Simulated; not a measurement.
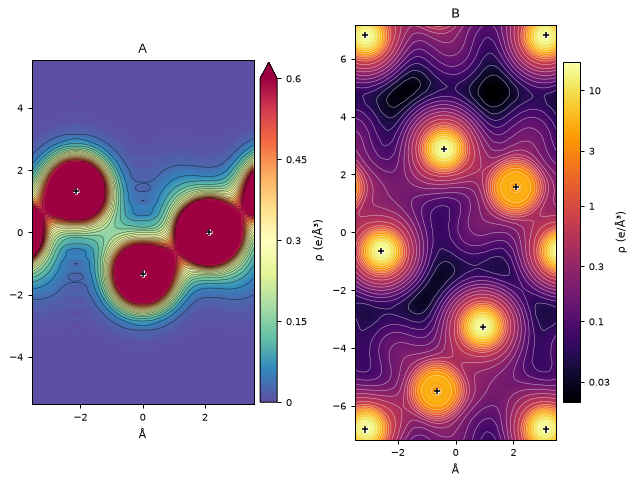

The valence pseudo-density of 2 systems, each on a plane through atoms (crosses mark nuclei in the plane).

Level of theory: DFT PBE+D3(BJ), scalar-relativistic, plane waves, PAW.

System 1: Te₂W, the (100) plane of the conventional cell. Space group Pmn2₁.

```xyz
12
Lattice="3.4833 0.0000 0.0000 0.0000 6.2643 0.0000 0.0000 0.0000 13.6349" Properties=species:S:1:pos:R:3 pbc="T T T"
Te    1.7417    4.4401   12.2882
Te    0.0000    1.8242    5.4707
Te    0.0000    4.0206    9.0149
Te    1.7417    2.2437    2.1974
Te    1.7417    0.9076    8.3629
Te    0.0000    5.3567    1.5454
Te    0.0000    1.2676   11.6397
Te    1.7417    4.9967    4.8223
W     0.0000    2.8792    0.2108
W     1.7417    3.3850    7.0283
W     1.7417    0.6519   13.6259
W     0.0000    5.6123    6.8085
```

System 2: PtSe₂ (slab), the (110) plane of the calculation cell, a cut from vacuum to vacuum. 

```cif
data_structure
_symmetry_space_group_name_H-M 'P 1'
_symmetry_Int_Tables_number 1
_cell_length_a 3.7069
_cell_length_b 3.7069
_cell_length_c 31.1215
_cell_angle_alpha 90.000
_cell_angle_beta 90.000
_cell_angle_gamma 120.000
_cell_volume 370.35
loop_
_atom_site_label
_atom_site_type_symbol
_atom_site_fract_x
_atom_site_fract_y
_atom_site_fract_z
_atom_site_occupancy
Se1 Se 0.66667 0.33333 0.45743 1
Pt1 Pt 0.00000 0.00000 0.50000 1
Se2 Se 0.33333 0.66667 0.54257 1
```

Which map belongs to which system?

Answer. Panel A is system 2, PtSe₂: the plane holds Se and Pt. Pt–Se (2.52 Å): the density is about 0.58 e/Å³ at the midpoint. Panel B is system 1, Te₂W: the plane holds Te and W. Te–W (2.72 Å): ρ at the midpoint is about 0.45 e/Å³.

Cost: of two timed runs behind this (PBE+D3(BJ) cell relaxation; inputs of 3 to 12 atoms), the shorter took 33 s of wall time and the longer 6.2 min, on 1 to 8 threads of Arm Neoverse V2 or Intel Xeon 6975P-C (Granite Rapids). Launch command of the longer: `dft run input.yaml --threads 8 --pin off --max-ram 22528MiB --backend cpu --events-out ev --progress --plain --runs-dir out`. The hosts were shared, so the times are rough. The program was a development build.
